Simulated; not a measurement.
# HfNi: single-point calculation (part 1 of 2)

HfNi (Cmcm, 4 atoms in the cell), computed with DFT, PBEsol, all-electron LAPW, scalar-relativistic, spin-polarised.

The structure derives from a Materials Project entry. It belongs to a series of runs on one base structure; here: free moments, LAPW. Figures and captions count atoms from 1; the log counts them from 0 in places.

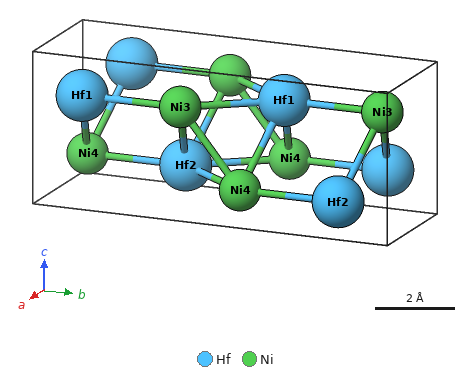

Figure 1. The input geometry (ball-and-stick view of the cell 2 times as large as that of the calculation, set on its symmetry axes, seen slightly off an axis; atoms are numbered from 1 in the order of the input). An atom can appear more than once, as a periodic image. Near neighbours in the periodic cell (some may lie outside the picture): Hf has 7 Ni at 2.63 to 2.72 Å; Ni has 7 Hf at 2.63 to 2.72 Å and 2 Ni at 2.61 Å.

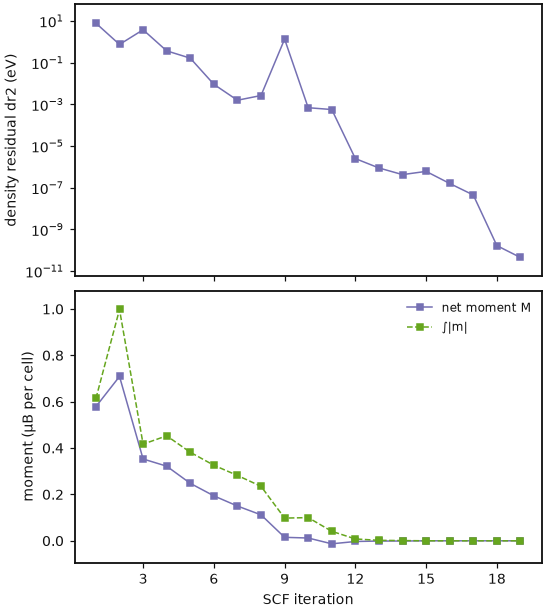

Figure 2. Convergence of the self-consistent field: density residual dr2 and magnetic moment against the SCF iteration. The residual falls unevenly and jumps up by a factor of two or more 2 times on the way down. The net moment goes from 0.6 to 0.0 μB per cell, and ∫|m| falls to zero.

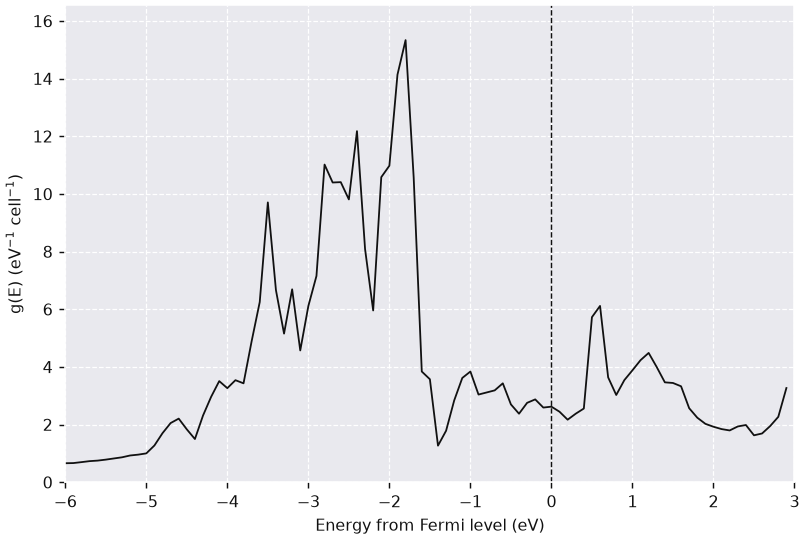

Figure 3. Density of states, with energies from the Fermi level. There are states at the Fermi level: a metal at this level of theory.

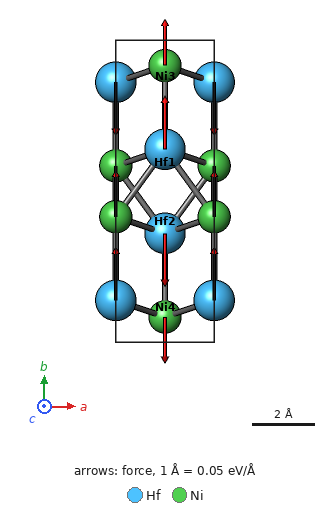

Figure 4. Forces on the atoms as red arrows (ball-and-stick view of the cell 2 times as large as that of the calculation, set on its symmetry axes, along the c axis; atoms are numbered from 1 in the order of the input). The largest act on Hf1, Hf2 (0.09 eV/Å); Ni3, Ni4 (0.08 eV/Å). The geometry is not a stationary point of this energy.

The input that produced these results follows, with the program's output.

## The input
```yaml
crystal:
  lattice:
    - [1.60093006, -4.91694006, 0.0]
    - [1.60093006, 4.91694006, 0.0]
    - [0.0, 0.0, 4.03489344]
  atoms:
    - { symbol: Hf, position: [0.8610144, 0.1389856, 0.75], spin: 0.6 }
    - { symbol: Hf, position: [0.1389856, 0.8610144, 0.25], spin: 0.6 }
    - { symbol: Ni, position: [0.58425451, 0.41574549, 0.75], spin: 1.5 }
    - { symbol: Ni, position: [0.41574549, 0.58425451, 0.25], spin: 1.5 }
magnetization:
  spin_polarized: true
kpoints:
  mp_grid: { grid: [9, 9, 7] }
scf:
  occupations: { method: fermi_dirac, width: 0.08 }
  lower_state_search: "off"
hamiltonian:
  xc: pbesol
  pseudopotentials: { kind: all_electron, lapw: { basis_error: 0.001 } }
output:
  forces: true
  stress: true
  eigenvalues: false
  populations: true
  dos: { projected: true, de: 0.1, e_range: [-8, 5] }
```

Command:
```bash
dft run input.yaml --threads 2 --pin off --max-ram 6144MiB --backend cpu --events-out ev --progress --plain --runs-dir out
```

## What the program printed
```
settings of this run that can trade accuracy for cost: output.eigenvalues: false. Do not mix this run's numbers with those of runs without the same settings; the input reference describes each key
Hf: projections on atomic orbitals take those of the free atom 1s2 2s2 2p6 3s2 3p6 3d10 4s2 4p6 4d10 4f14 5s2 5p6 5d2 6s2, of charge +0.00 (hamiltonian.pseudopotentials.projection_atoms)
Ni: projections on atomic orbitals take those of the free atom 1s2 2s2 2p6 3s2 3p6 3d8 4s2, of charge +0.00 (hamiltonian.pseudopotentials.projection_atoms)
LAPW: plane waves up to 8.889 Å⁻¹, error target 1.0e-3 eV per atom; small_component_spin mean_spin; Ni in spheres of 1.260 Å, 18 of its electrons in bands, Dirac shells []; Hf in spheres of 1.371 Å, 42 of its electrons in bands, Dirac shells [] (how accurate: hamiltonian.pseudopotentials.lapw.basis_error, Limitations)
Engine: dft, aarch64-unknown-linux-gnu
Pseudopotentials: kind: all_electron
Pseudopotential: Hf, LAPW, valence charge 42, lapw/all_electron/scalar/gaussian/Hf, Koelling and Harmon's equation, gaussian nucleus
Pseudopotential: Ni, LAPW, valence charge 18, lapw/all_electron/scalar/gaussian/Ni, Koelling and Harmon's equation, gaussian nucleus
Functional definition: PBEsol
  exchange = pbesol_x
  correlation = pbesol_c
Crystal: 4 atoms, lattice volume = 63.523 Å³
Basis set: ecut = 301.0336108727356 eV, 779 PW (Γ), FFT grids on a1+a2, a2, a3, exchange–correlation at level 2
Bands: 75, of which v1, the nominal top of the filled ones, is band 60 counted from 1 (59 counted from 0)
Symmetry: 8 space group operations
Space group: Cmcm (ITA 63), of the structure as read, at distance tolerance 4.0e-5 Å
Magnetic group: BNS 63.457 (UNI 555), of the structure as read, at distance tolerance 4.0e-5 Å
k-points: 100 of 567
Non-local potential: Hf, projectors of the file, none
Non-local potential: Ni, projectors of the file, none
Initial density: superposition of atomic densities (chi_scale 0.1, normalization cell)
Starting moments: Σ|m| = 4.2 μB on 4 of 4 sites
Initial wavefunctions: plane waves of lowest kinetic energy (no species holds an atomic orbital)
Functional: x = pbesol(κ = 0.804, μ = 0.12345679012345678), c = pbesol(β = 0.046)
iter 1 solved again at ethr=6.54e-3 eV; its pass at ethr=1.00e-1 eV (dr2=7.85e0 eV) is discarded
```

Timing: the run behind this (4 atoms in its input) took 5.3 min of wall time on 2 threads of Arm Neoverse V2, with a peak memory of 2 GiB. The host was shared with other jobs. The program was a development build.
